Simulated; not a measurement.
```
CELL_PARAMETERS angstrom
4.36514 0.00000 0.00000
0.00000 7.17290 0.00000
0.00000 0.00000 20.04043
ATOMIC_POSITIONS crystal
In 0.00000 0.99951 0.37424
As 0.00000 0.62499 0.37424
In 0.50000 0.49951 0.43712
As 0.50000 0.12499 0.43712
In 0.50000 0.99951 0.56288
As 0.50000 0.62499 0.56288
In 0.00000 0.49951 0.62576
As 0.00000 0.12499 0.62576
```

Changed on purpose from its base cell (repeats removed: 1); not relaxed (largest force 1.1 eV/Å).

The calculation used an electronic-structure code, DFT PBE, scalar-relativistic, plane waves, PAW.

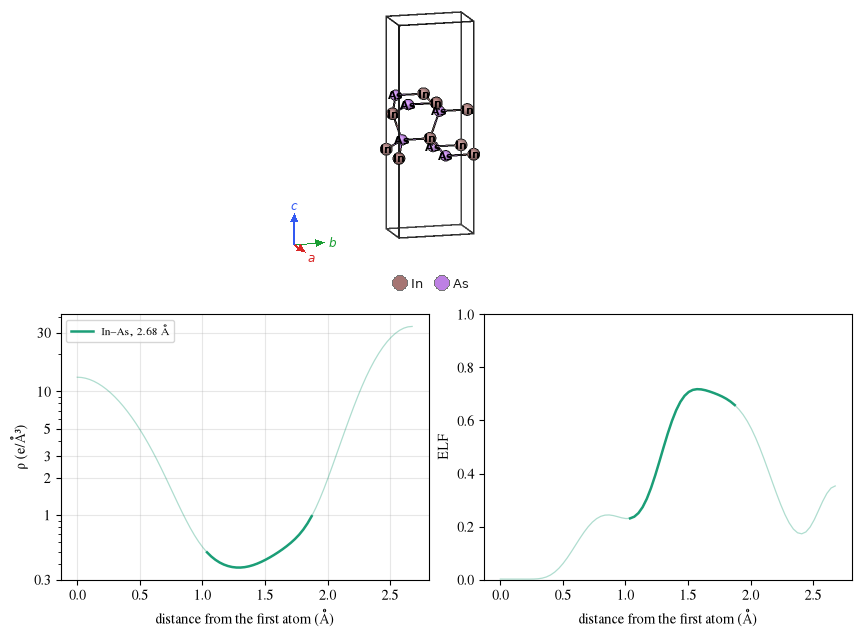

InAs (slab). Valence pseudo-density and ELF along straight lines between neighbouring atoms. Thin, pale parts lie inside the atomic spheres. The structure is drawn too.

Core electrons are frozen (PAW), and the valence fields are smoothed inside the atomic spheres.

What can be read from the curves?

Answer. In–As (2.68 Å): ρ at the midpoint is about 0.38 e/Å³; the ELF is about 0.55 at the midpoint.

Cost: the PBE single point behind this (8 atoms in its input) took 74 s (wall time) on one thread of Intel Xeon Platinum 8488C (Sapphire Rapids), with a peak memory of 0.96 GiB. The host was shared, so the time is rough. The program was a development build.
